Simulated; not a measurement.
Geometry relaxation, with input and output: Pt9Se17O (charge −1) (part 1 of 4)

- system: Pt9Se17O (defect cell, 27 atoms in the cell, total charge −1)
- method: DFT PBE, scalar-relativistic, plane waves, PAW, spin-polarised

The structure derives from a Materials Project entry. It belongs to a series of runs on one base structure; here: O on a Se site (d), charge -1, atoms relaxed at the host's cell. Figures and captions count atoms from 1; the log counts them from 0 in places.

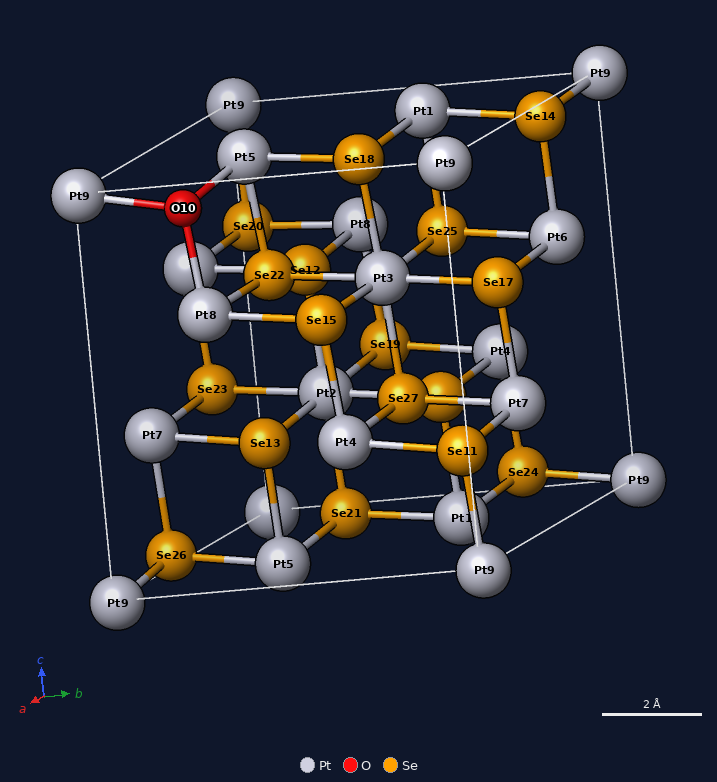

*The input geometry (ball-and-stick view of the cell of the calculation, seen slightly off an axis; atoms are numbered from 1 in the order of the input). An atom can appear more than once, as a periodic image.*

Near neighbours in the periodic cell (some may lie outside the picture): Pt has 6 Se at 2.52 to 2.56 Å; Pt has 1 O at 2.21 to 2.24 Å and 5 Se at 2.47 to 2.59 Å; O has 3 Pt at 2.21 to 2.24 Å; Se has 3 Pt at 2.47 to 2.59 Å.

Summary:

```csv
quantity,value
outcome,converged
electrons treated,441
free energy,−206247.7948 eV
Fermi energy,9.103 eV
gap on the k-point mesh,none (metallic)
net moment of the cell,0.50 μB
integrated absolute moment,0.53 μB
final volume,713.18 Å³
largest force (length of the vector) at the end,0.010 eV/Å
hardware,"4 threads of Arm Neoverse V1, 24 GiB of memory available, shared host"
wall time,24 min (CPU time 1.6 h)
peak memory,3.9 GiB
```

Remarks:

The cell is charged and computed with a neutralising background, so its energy and pressure depend on the cell and aren't those of a real crystal. Spin–orbit coupling is left out, which matters for Pt.

The input:
```yaml
crystal:
  lattice:
    - [5.6273392566, 3.2489458346, -6.5013332725]
    - [0.0, -6.4978916692, -6.5013332725]
    - [-5.6273392566, 3.2489458346, -6.5013332725]
  atoms:
    - { symbol: Pt, position: [0.3385638786, 0.6707290083, 0.0047727415] }
    - { symbol: Pt, position: [0.3385644573, 0.3366855098, 0.3388108283] }
    - { symbol: Pt, position: [0.6673951738, 0.6650946139, 0.6676489206] }
    - { symbol: Pt, position: [0.0045246861, 0.6707300951, 0.3388131679] }
    - { symbol: Pt, position: [0.6741780099, 0.3246922628, -0.0058938277], spin: 0.25 }
    - { symbol: Pt, position: [0.3329183045, 0.9995717175, 0.6676529014] }
    - { symbol: Pt, position: [0.6674046831, -0.0004287222, 0.3331734585] }
    - { symbol: Pt, position: [-0.0055145904, 0.3201503349, 0.6769038279], spin: 0.25 }
    - { symbol: Pt, position: [-0.0078560774, 0.006798859, -0.0059715738], spin: 0.25 }
    - { symbol: O, position: [0.9304517101, 0.2588716463, 0.9292229382], spin: 0.25 }
    - { symbol: Se, position: [0.9551428176, 0.9641076179, 0.2837959809] }
    - { symbol: Se, position: [0.2835439932, 0.2873087138, 0.6321887754] }
    - { symbol: Se, position: [0.6319399201, 0.2873069971, 0.283788905] }
    - { symbol: Se, position: [0.2835456952, 0.9641062235, 0.9553903917] }
    - { symbol: Se, position: [0.9551323487, 0.6157139334, 0.6321885473] }
    - { symbol: Se, position: [0.2950385807, 0.6271972909, 0.2952858805] }
    - { symbol: Se, position: [0.6237875981, 0.9559634723, 0.6240433911] }
    - { symbol: Se, position: [0.6319381107, 0.6157061659, 0.9553834684] }
    - { symbol: Se, position: [0.0496256637, 0.3817917359, 0.3895067424] }
    - { symbol: Se, position: [0.043592021, 0.0380977968, 0.7061775629] }
    - { symbol: Se, position: [0.389256796, 0.3817869853, 0.0498666539] }
    - { symbol: Se, position: [0.7059260793, 0.3757673216, 0.706168333] }
    - { symbol: Se, position: [0.3782824611, 0.0471268113, 0.3785305011] }
    - { symbol: Se, position: [0.049624846, 0.7214328285, 0.0498715962] }
    - { symbol: Se, position: [0.3782711684, 0.7104491198, 0.7152123985] }
    - { symbol: Se, position: [0.7059294535, 0.0380909182, 0.0438457244] }
    - { symbol: Se, position: [0.7149640335, 0.7104497323, 0.3785281583] }
  host:
    lattice:
      - [3.7515595044, 0.0, 0.0]
      - [-1.8757797522, 3.2489458346, 0.0]
      - [0.0, 0.0, 6.5013332725]
    atoms:
      - { symbol: Pt, position: [0.0, 0.0, 0.0] }
      - { symbol: Se, position: [0.6666666667, 0.3333333333, 0.7990307687] }
      - { symbol: Se, position: [0.3333333333, 0.6666666667, 0.2009692313] }
total_charge: -1
basis:
  ecutwfc: 420
  xc_grid: 2
kpoints:
  mp_grid: { grid: [2, 2, 2], shift: [0.5, 0.5, 0.5] }
hamiltonian:
  xc: pbe
scf:
  occupations: { method: gaussian, width: 0.01 }
output:
  forces: true
  stress: false
  eigenvalues: true
  populations: true
  charged_corrections:
    defect_position: [0.95587863, 0.28921197, 0.95587863]
    epsilon: [[17.6831, 0.0, 0.0], [0.0, 17.6831, 0.0], [0.0, 0.0, 5.238]]
  write_density: true
  write_potential: true
  elf: true
  volumetric_format: npy
magnetization:
  spin_polarized: true
relax:
  adjacent_minimum: "off"
  f_tol: 0.025
  max_steps: 45
```

Launched with:
```bash
dft run input.yaml --threads 4 --pin off --max-ram 10240MiB --backend cpu --events-out ev --progress --plain --runs-dir out
```

The program's output:
```
Engine: dft, aarch64-unknown-linux-gnu
Pseudopotentials: kind: paw
Pseudopotential: Pt, paw, valence charge 18, recommended cutoff 420 eV (normal), Pt.paw
Pseudopotential: O, paw, valence charge 6, recommended cutoff 420 eV (normal), O.paw
Pseudopotential: Se, paw, valence charge 16, recommended cutoff 420 eV (normal), Se.paw
Functional definition: PBE
  parameter kappa = 0.804
  parameter beta = 0.06672455060314922
  exchange = pbe_x(kappa = kappa, mu = beta*pi^2/3)
  correlation = pbe_c(beta = beta)
Crystal: 27 atoms, lattice volume = 713.180 Å³
Basis set: ecut = 420 eV, 14013 PW (Γ), exchange–correlation on 128×128×128 points (8 copies of the dense FFT grid, shifted against one another)
Bands: 266, of which v1, the nominal top of the filled ones, is band 221 counted from 1 (220 counted from 0)
Symmetry: 1 space group operations
Space group: P1 (ITA 1), of the structure as read, at distance tolerance 8.9e-5 Å
Magnetic group: BNS 1.1 (UNI 1), of the structure as read, at distance tolerance 8.9e-5 Å
k-points: 4 of 8 (time reversal used)
Non-local potential: Pt, projectors of the file, l = 0: 3, l = 1: 2, l = 2: 2, l = 3: 1
Non-local potential: O, projectors of the file, l = 0: 2, l = 1: 2, l = 2: 1
Non-local potential: Se, projectors of the file, l = 0: 2, l = 1: 2, l = 2: 3, l = 3: 1
PAW form: soft (Blöchl's): semilocal exchange-correlation on the pseudo side does not see the compensation charge
PAW one-centre angular grid: Pt, 590 points (default); XC on 64 Gauss nodes
PAW one-centre angular grid: O, 110 points (default); XC on 64 Gauss nodes
PAW one-centre angular grid: Se, 590 points (default); XC on 64 Gauss nodes
Initial density: superposition of atomic densities (chi_scale 0.1, normalization cell, long waves kept (reshape's long-wave potential 0.35 eV rms))
Starting moments: Σ|m| = 1 μB on 4 of 27 sites
Initial wavefunctions: pseudopotential atomic-orbital guess
Functional: x = pbe(κ = 0.804, μ = 0.2195149727645171), c = pbe(β = 0.06672455060314922)
SCF iter   1: F=—  HF=-206254.606302 eV  |F-HF|=—  |Δ(HF+E_count)|=         —  Δρ=3.85e-2 (↑3.85e-2 ↓3.75e-2)  dr2=5.14e1  dr2_m=4.98e-2  M=0.805 μB ∫|m|=0.921 μB  β_m=0.30  ethr=3.10e-3  ⟨swp⟩=6.0  Hψ=7401  notcnv=0  defer=38
Mixer restart at iter 1: flushing history
preconditioner: auto → Resta (q_TF=auto, 2.518 Å⁻¹)  ε∞=5.2  [insulator: Δε(μ)=0.024 eV  Ē_g=9.525 eV  σ=0.010 eV  W_gap=0.64  n_scr=196 (ndim 8)  ℏωp=19.6 eV  f_vac=0.230  D(μ)=50.41/eV (n_scr^D=546)  ε∞_Penn≈5.2]
spin=Collinear: Resta preconditioning applied to the charge; magnetization (m = ρ↑ − ρ↓) channel mixes plain (no charge-response kernel on spin).
SCF iter   2: F=—  HF=-206247.790996 eV  |F-HF|=—  |Δ(HF+E_count)|=    6.82e0  Δρ=1.85e-2 (↑1.85e-2 ↓1.78e-2)  dr2=9.11e0  dr2_m=2.97e-2  M=0.734 μB ∫|m|=0.848 μB  β_m=0.38  ethr=3.10e-3  ⟨swp⟩=2.0  Hψ=3332  notcnv=0  defer=276
SCF iter   3: F=—  HF=-206246.947223 eV  |F-HF|=—  |Δ(HF+E_count)|=   8.44e-1  Δρ=9.04e-3 (↑8.74e-3 ↓9.04e-3)  dr2=9.32e-1  dr2_m=1.02e-2  M=0.535 μB ∫|m|=0.589 μB  β_m=0.48  ethr=2.06e-3  ⟨swp⟩=2.8  Hψ=3027  notcnv=0  defer=284
SCF iter   4: F=—  HF=-206247.465524 eV  |F-HF|=—  |Δ(HF+E_count)|=   5.18e-1  Δρ=4.98e-3 (↑4.58e-3 ↓4.98e-3)  dr2=3.24e-1  dr2_m=5.67e-3  M=0.500 μB ∫|m|=0.550 μB  β_m=0.74  ethr=2.11e-4  ⟨swp⟩=2.0  Hψ=3004  notcnv=0  defer=284
SCF iter   5: F=—  HF=-206247.704644 eV  |F-HF|=—  |Δ(HF+E_count)|=   2.39e-1  Δρ=1.78e-3 (↑1.77e-3 ↓1.78e-3)  dr2=1.07e-1  dr2_m=7.68e-4  M=0.500 μB ∫|m|=0.525 μB  β_m=0.71  ethr=7.35e-5  ⟨swp⟩=2.9  Hψ=3011  notcnv=0  defer=284
SCF iter   6: F=—  HF=-206247.704201 eV  |F-HF|=—  |Δ(HF+E_count)|=         —  Δρ=7.96e-4 (↑7.96e-4 ↓5.97e-4)  dr2=2.19e-2  dr2_m=3.81e-4  M=0.500 μB ∫|m|=0.522 μB  β_m=0.71  ethr=2.43e-5  ⟨swp⟩=3.1  Hψ=3735  notcnv=0  defer=285
Mixer restart at iter 6: flushing history
SCF iter   7: F=—  HF=-206247.706192 eV  |F-HF|=—  |Δ(HF+E_count)|=   1.99e-3  Δρ=5.88e-4 (↑5.88e-4 ↓5.18e-4)  dr2=1.70e-2  dr2_m=5.13e-5  M=0.500 μB ∫|m|=0.520 μB  β_m=0.59  ethr=4.97e-6  ⟨swp⟩=3.0  Hψ=3926  notcnv=0  defer=285
SCF iter   8: F=—  HF=-206247.704558 eV  |F-HF|=—  |Δ(HF+E_count)|=   1.63e-3  Δρ=2.03e-4 (↑2.03e-4 ↓1.66e-4)  dr2=1.21e-3  dr2_m=3.13e-5  M=0.500 μB ∫|m|=0.521 μB  β_m=0.79  ethr=3.87e-6  ⟨swp⟩=2.0  Hψ=2619  notcnv=0  defer=287
SCF iter   9: F=—  HF=-206247.705812 eV  |F-HF|=—  |Δ(HF+E_count)|=   1.25e-3  Δρ=6.52e-5 (↑6.08e-5 ↓6.52e-5)  dr2=1.67e-4  dr2_m=8.01e-7  M=0.500 μB ∫|m|=0.521 μB  β_m=0.78  ethr=2.73e-7  ⟨swp⟩=2.0  Hψ=3010  notcnv=0  defer=288
SCF iter  10: F=—  HF=-206247.705916 eV  |F-HF|=—  |Δ(HF+E_count)|=   1.04e-4  Δρ=3.10e-5 (↑3.10e-5 ↓3.07e-5)  dr2=4.87e-5  dr2_m=8.86e-8  M=0.500 μB ∫|m|=0.521 μB  β_m=0.73  ethr=3.78e-8  ⟨swp⟩=2.0  Hψ=3773  notcnv=0  defer=288
SCF iter  11: F=—  HF=-206247.705936 eV  |F-HF|=—  |Δ(HF+E_count)|=   1.99e-5  Δρ=1.35e-5 (↑1.35e-5 ↓1.06e-5)  dr2=8.66e-6  dr2_m=8.87e-8  M=0.500 μB ∫|m|=0.521 μB  β_m=0.71  ethr=3.54e-9  ⟨swp⟩=15.4  Hψ=18008  notcnv=0
SCF iter  12: F=-206247.705938 eV  HF=-206247.705939 eV  |F-HF|=1.25e-6  |Δ(HF+E_count)|=   3.62e-6  Δρ=7.23e-6 (↑7.23e-6 ↓6.84e-6)  dr2=2.58e-6  dr2_m=5.18e-9  M=0.500 μB ∫|m|=0.521 μB  ethr=1.96e-9  ⟨swp⟩=10.2  Hψ=17185  notcnv=0
SCF 1 converged in 12 iterations: F = -206247.705938 eV  dr2 = 2.58e-6
  greatest PAW one-centre occupation: 1.000 electrons in one spin orbital (limit 2), on the Pt atom at site 5 (counted from 0), in its partial waves of l = 0
relax step   1: F+E_penalty+E_count = -206247.70593789 eV  Δ(F+E_penalty+E_count) = +0.000e0 eV  max|allowed force component| = 8.098e-1 eV/Å  Δτ_max = 0.0000 Å  (12 SCF iters, dr2 threshold 1.56e-5 eV, accepted)
Initial density: handed on by an earlier stage of this run
Starting moments: Σ|m| = 1 μB on 4 of 27 sites; this step starts from the density that it was given
Initial wavefunctions: those handed on with the density
iter 1 solved again at ethr=8.64e-5 eV; its pass at ethr=3.10e-3 eV (dr2=3.81e-1 eV) is discarded
SCF iter   1: F=—  HF=-206247.684703 eV  |F-HF|=—  |Δ(HF+E_count)|=         —  Δρ=7.35e-3 (↑7.35e-3 ↓6.85e-3)  dr2=3.77e-1  dr2_m=1.17e-2  M=0.500 μB ∫|m|=0.536 μB  β_m=0.30  ethr=8.64e-5  ⟨swp⟩=1.2  Hψ=6528  notcnv=0  defer=284
preconditioner: auto → none  [metal: Δε(μ)=0.004 eV  Ē_g=9.621 eV  σ=0.010 eV  W_gap=0.23  n_scr=196 (ndim 8)  ℏωp=19.6 eV  f_vac=0.244  D(μ)=35.58/eV (n_scr^D=330)]
SCF iter   2: F=—  HF=-206247.642791 eV  |F-HF|=—  |Δ(HF+E_count)|=   4.19e-2  Δρ=4.98e-3 (↑4.98e-3 ↓4.71e-3)  dr2=1.41e-1  dr2_m=6.27e-3  M=0.500 μB ∫|m|=0.534 μB  β_m=0.44  ethr=8.55e-5  ⟨swp⟩=2.0  Hψ=3004  notcnv=0  defer=284
SCF iter   3: F=—  HF=-206247.663305 eV  |F-HF|=—  |Δ(HF+E_count)|=   2.05e-2  Δρ=2.45e-3 (↑2.45e-3 ↓2.32e-3)  dr2=1.68e-1  dr2_m=1.97e-3  M=0.500 μB ∫|m|=0.534 μB  β_m=0.38  ethr=3.20e-5  ⟨swp⟩=2.0  Hψ=3316  notcnv=0  defer=292
SCF iter   4: F=—  HF=-206247.647208 eV  |F-HF|=—  |Δ(HF+E_count)|=   1.61e-2  Δρ=9.56e-4 (↑9.12e-4 ↓9.56e-4)  dr2=2.29e-2  dr2_m=5.63e-4  M=0.500 μB ∫|m|=0.536 μB  β_m=0.34  ethr=3.20e-5  ⟨swp⟩=2.0  Hψ=2615  notcnv=0  defer=292
SCF iter   5: F=—  HF=-206247.645641 eV  |F-HF|=—  |Δ(HF+E_count)|=   1.57e-3  Δρ=4.66e-4 (↑4.23e-4 ↓4.66e-4)  dr2=3.19e-3  dr2_m=2.56e-4  M=0.500 μB ∫|m|=0.538 μB  β_m=0.34  ethr=5.19e-6  ⟨swp⟩=2.0  Hψ=2522  notcnv=0  defer=292
SCF iter   6: F=—  HF=-206247.645694 eV  |F-HF|=—  |Δ(HF+E_count)|=   5.31e-5  Δρ=2.52e-4 (↑2.26e-4 ↓2.52e-4)  dr2=9.62e-4  dr2_m=1.19e-4  M=0.500 μB ∫|m|=0.540 μB  β_m=0.33  ethr=7.24e-7  ⟨swp⟩=2.0  Hψ=2715  notcnv=0  defer=292
SCF iter   7: F=—  HF=-206247.645742 eV  |F-HF|=—  |Δ(HF+E_count)|=   4.86e-5  Δρ=1.20e-4 (↑1.15e-4 ↓1.20e-4)  dr2=1.29e-4  dr2_m=5.10e-5  M=0.500 μB ∫|m|=0.541 μB  β_m=0.34  ethr=2.18e-7  ⟨swp⟩=2.0  Hψ=2924  notcnv=0  defer=292
SCF iter   8: F=—  HF=-206247.645801 eV  |F-HF|=—  |Δ(HF+E_count)|=   5.87e-5  Δρ=7.30e-5 (↑6.77e-5 ↓7.30e-5)  dr2=7.13e-5  dr2_m=2.26e-5  M=0.500 μB ∫|m|=0.543 μB  β_m=0.35  ethr=2.92e-8  ⟨swp⟩=2.0  Hψ=2925  notcnv=0  defer=292
SCF iter   9: F=—  HF=-206247.645823 eV  |F-HF|=—  |Δ(HF+E_count)|=   2.16e-5  Δρ=4.44e-5 (↑4.04e-5 ↓4.44e-5)  dr2=1.05e-5  dr2_m=9.39e-6  M=0.500 μB ∫|m|=0.544 μB  β_m=0.38  ethr=1.62e-8  ⟨swp⟩=2.0  Hψ=2925  notcnv=0  defer=292
iter 10 did not close the SCF: its close was put off for a magnetic moment that had not settled (scf_convergence_deferred on its scf_iter line)
SCF iter  10: F=-206247.645812 eV  HF=-206247.645840 eV  |F-HF|=2.84e-5  |Δ(HF+E_count)|=   1.75e-5  Δρ=3.79e-5 (↑3.79e-5 ↓2.65e-5)  dr2=3.28e-5  dr2_m=2.41e-6  M=0.500 μB ∫|m|=0.545 μB  β_m=0.36  ethr=2.38e-9  ⟨swp⟩=15.5  Hψ=16471  notcnv=0
iter 11 did not close the SCF: its close was put off for a magnetic moment that had not settled (scf_convergence_deferred on its scf_iter line)
SCF iter  11: F=-206247.645827 eV  HF=-206247.645839 eV  |F-HF|=1.18e-5  |Δ(HF+E_count)|=   1.01e-6  Δρ=1.81e-5 (↑1.81e-5 ↓1.58e-5)  dr2=1.31e-5  dr2_m=6.06e-7  M=0.500 μB ∫|m|=0.545 μB  β_m=0.34  ethr=2.38e-9  ⟨swp⟩=8.0  Hψ=14433  notcnv=0
iter 12 did not close the SCF: its close was put off for a magnetic moment that had not settled (scf_convergence_deferred on its scf_iter line)
SCF iter  12: F=-206247.645836 eV  HF=-206247.645838 eV  |F-HF|=1.72e-6  |Δ(HF+E_count)|=   9.60e-7  Δρ=9.37e-6 (↑9.37e-6 ↓9.19e-6)  dr2=2.13e-6  dr2_m=1.84e-7  M=0.500 μB ∫|m|=0.546 μB  β_m=0.38  ethr=2.38e-9  ⟨swp⟩=7.8  Hψ=13323  notcnv=0
SCF iter  13: F=-206247.645837 eV  HF=-206247.645838 eV  |F-HF|=9.03e-7  |Δ(HF+E_count)|=   7.88e-8  Δρ=5.84e-6 (↑4.73e-6 ↓5.84e-6)  dr2=1.03e-6  dr2_m=5.37e-8  M=0.500 μB ∫|m|=0.546 μB  ethr=4.82e-10  ⟨swp⟩=7.5  Hψ=13547  notcnv=0
SCF 2 converged in 13 iterations: F = -206247.645837 eV  dr2 = 1.03e-6
[... from here on the iterations of each SCF are left out, up to the last one ...]
relax step   2: F+E_penalty+E_count = -206247.64583713 eV  Δ(F+E_penalty+E_count) = +6.010e-2 eV  max|allowed force component| = 6.814e-1 eV/Å  Δτ_max = 0.1812 Å  (13 SCF iters, dr2 threshold 4.10e-5 eV, rejected (line search))
[... from here on the SCF iterations and repeated set-up lines of each step are left out, up to the last step ...]
SCF 3 converged in 12 iterations: F = -206247.791138 eV  dr2 = 7.69e-9
relax step   3: F+E_penalty+E_count = -206247.79113757 eV  Δ(F+E_penalty+E_count) = -8.520e-2 eV  max|allowed force component| = 1.032e-1 eV/Å  Δτ_max = 0.0708 Å  (12 SCF iters, accepted)
SCF 4 converged in 7 iterations: F = -206247.794388 eV  dr2 = 1.52e-7
relax step   4: F+E_penalty+E_count = -206247.79438827 eV  Δ(F+E_penalty+E_count) = -3.251e-3 eV  max|allowed force component| = 4.309e-2 eV/Å  Δτ_max = 0.0312 Å  (7 SCF iters, dr2 threshold 6.65e-7 eV, accepted)
SCF 5 converged in 7 iterations: F = -206247.794741 eV  dr2 = 5.81e-8
relax step   5: F+E_penalty+E_count = -206247.79474054 eV  Δ(F+E_penalty+E_count) = -3.523e-4 eV  max|allowed force component| = 4.438e-3 eV/Å  Δτ_max = 0.0074 Å  (7 SCF iters, accepted)
SCF 6 converged in 6 iterations: F = -206247.794758 eV  dr2 = 1.89e-9
relax step   6: F+E_penalty+E_count = -206247.79475758 eV  Δ(F+E_penalty+E_count) = -1.704e-5 eV  max|allowed force component| = 2.286e-3 eV/Å  Δτ_max = 0.0007 Å  (6 SCF iters, accepted)
SCF 7 converged in 6 iterations: F = -206247.794765 eV  dr2 = 4.26e-9
relax step   7: F+E_penalty+E_count = -206247.79476530 eV  Δ(F+E_penalty+E_count) = -7.725e-6 eV  max|allowed force component| = 2.895e-3 eV/Å  Δτ_max = 0.0008 Å  (6 SCF iters, accepted)
SCF 8 converged in 10 iterations: F = -206247.794769 eV  dr2 = 3.46e-9
relax step   8: F+E_penalty+E_count = -206247.79476897 eV  Δ(F+E_penalty+E_count) = -3.668e-6 eV  max|allowed force component| = 3.634e-3 eV/Å  Δτ_max = 0.0006 Å  (10 SCF iters, accepted)
SCF 9 converged in 12 iterations: F = -206247.794785 eV  dr2 = 6.67e-9
relax step   9: F+E_penalty+E_count = -206247.79478544 eV  Δ(F+E_penalty+E_count) = -1.647e-5 eV  max|allowed force component| = 5.226e-3 eV/Å  Δτ_max = 0.0033 Å  (12 SCF iters, accepted)
```
